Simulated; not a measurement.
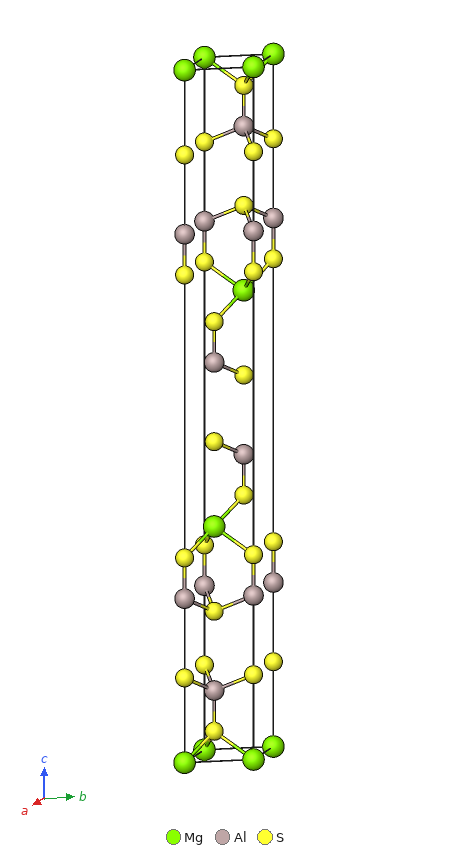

An orthographic ball-and-stick view of the structure, slightly off an axis. Atoms at the boundary of the conventional unit cell (the box) are drawn once for each face, edge or corner they touch.

Pairs joined by sticks: Al–S up to 2.83 Å, Mg–S up to 3.19 Å (cut-off distances).

The composition is MgAl$_{2}$S$_{4}$.

### How many neighbours does Al have, and of what kind?

Four S in a distorted tetrahedral arrangement.

### Describe the connectivity.

The contacts within bonding distance build MgAl2S4 layers parallel to (001).

The structure comes from a structure listed in the Materials Project. Earlier steps of the study, as a rule a relaxation of our own, may have changed the cell and positions, so they can lie some per cent off the listed ones. An electronic-structure calculation with the program was run on it.

The HSE06 single point behind this (7 atoms in its input) needed 1.9 min of wall time on 4 threads of Arm Neoverse V1, with a peak memory of 2.3 GiB. The host was shared with other jobs. The program was a development build.
